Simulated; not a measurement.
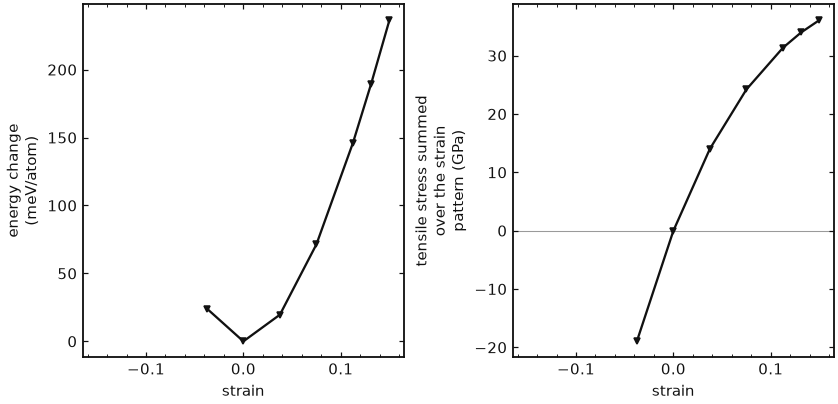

Plotted: energy change and tensile stress summed over the strain pattern against strain for HfO₂, space group P4_2/nmc (No. 137).

Structure:
```yaml
crystal:
  lattice:
    - [3.60430, 0.00000, 0.00000]
    - [0.00000, 3.60430, 0.00000]
    - [0.00000, 0.00000, 5.26397]
  atoms:
    - { symbol: Hf, position: [0.50000, 0.50000, 0.50000] }
    - { symbol: Hf, position: [0.00000, 0.00000, 0.00000] }
    - { symbol: O, position: [0.00000, 0.50000, 0.69325] }
    - { symbol: O, position: [0.50000, 0.00000, 0.80675] }
    - { symbol: O, position: [0.50000, 0.00000, 0.30675] }
    - { symbol: O, position: [0.00000, 0.50000, 0.19325] }
```

Computed with an electronic-structure code: homogeneous strain of a crystal along one Voigt pattern with engineering shear, fractional coordinates fixed, by plane-wave density functional theory with PAW datasets, free energies less that of the undisturbed cell; scalar-relativistic. Level: PBE, no spin polarisation.

- wave cutoff: 420 eV
- k mesh: 6×6×4
- occupations: Gaussian
- smearing width: 0.05 eV
- k shift: (0, 0, 0) (mesh steps)
- start: relaxed
- strain pattern: (1, 0, 0, 0, 0, 0) (xx yy zz yz xz xy with engineering shear)

The points at strain −0.1500, −0.1125 and −0.0750 are left out of the plot. What values does the calculation give there?

| strain | energy change (meV/atom) | tensile stress summed over the strain pattern (GPa) |
| --- | --- | --- |
| −0.1500 | 527 | −120 |
| −0.1125 | 267 | −77 |
| −0.0750 | 107 | −44 |

Time and hardware: 10 of the runs behind this (PBE single point; inputs of 6 atoms) took 4.3 to 9.4 s of wall time each (median 6.7 s), on one thread of Arm Neoverse V2. Launch command: `dft run input.yaml --threads 1 --pin off --max-ram 2560MiB --backend cpu --events-out ev --progress --plain --runs-dir out`. The hosts were shared, and the program was a development build.
